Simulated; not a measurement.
As

The calculation's input:

```
crystal:
  lattice:
    - [3.6838407415, 0.0, 0.0]
    - [-1.8419203707, 3.1902996656, 0.0]
    - [0.0, 0.0, 3.5579596027]
  atoms:
    - { symbol: As, position: [0.6666666667, 0.3333333333, 0.25] }
    - { symbol: As, position: [0.3333333333, 0.6666666667, 0.75] }
basis:
  ecutwfc: 420
kpoints:
  mp_grid: { grid: [12, 12, 12] }
hamiltonian:
  xc: pbe
scf:
  occupations: { method: gaussian, width: 0.1 }
output:
  forces: true
  stress: true
  eigenvalues: true
  write_density: true
  write_potential: true
  elf: true
  volumetric_format: npy
relax:
  adjacent_minimum: "off"
  f_tol: 0.01
  max_steps: 60
  cell: { stress_tol: 0.1 }
```

Run with:

```sh
dft run input.yaml --threads 1 --pin off --max-ram 2560MiB --backend cpu --events-out ev --progress --plain --runs-dir out
```

Below, planes, directions and counts refer to the conventional cell (a = 3.67 Å, b = 3.67 Å, c = 3.56 Å, α = 90.00°, β = 90.00°, γ = 120.00°).

The fields are those of the relaxed geometry.

Space group P6₃/mmc; a cell that goes back to a database of computed crystals (as listed there, or changed since), not necessarily the ambient phase.

Computed with DFT PBE, scalar-relativistic, plane waves, PAW.

In a PAW calculation such maps are meaningful between the atoms, not at the nuclei.

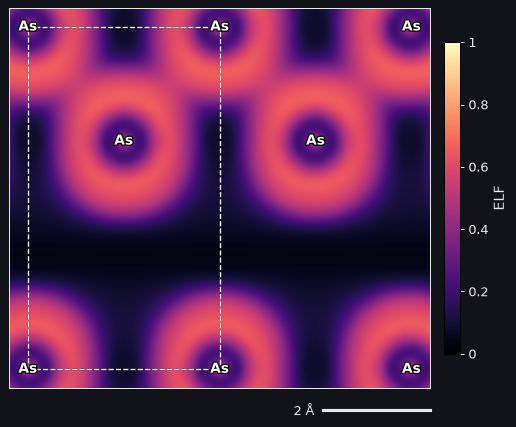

Figure 1. Electron localisation function on the (110) plane of the conventional cell.

> What does the map show?

The section cuts through As sites. As–As (2.77 Å): the ELF peaks at about 0.65 between the atoms.

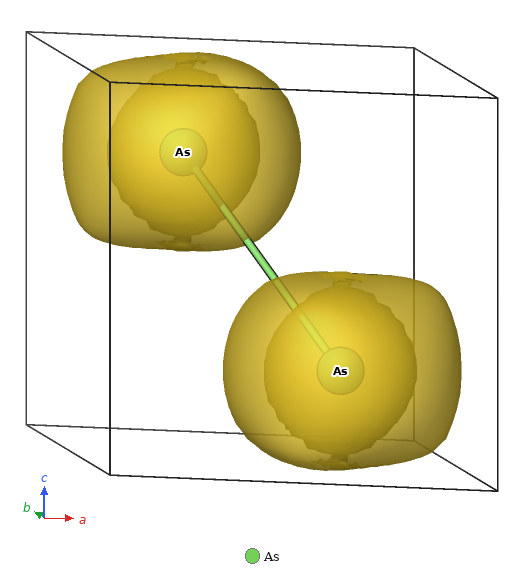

Figure 2. Isosurface of the electron localisation function at 0.6 (yellow), seen slightly off an axis. Core shells and regions of very low density are left out. Sticks mark near contacts.

> What do the ELF domains correspond to?

The surface consists of two regions wrapped around As (the valence shell of each), counted in one cell of 2 atoms. Regions shared between cells count once.

> Metal or insulator at this level of theory?

It is gapless in this calculation (a metal or semimetal).

Cost: the PBE cell relaxation behind this (2 atoms in its input) took 25 s (wall time) on one thread of Arm Neoverse V1, with a peak memory of 0.37 GiB. The host was shared, so the time is rough. The program was a development build.
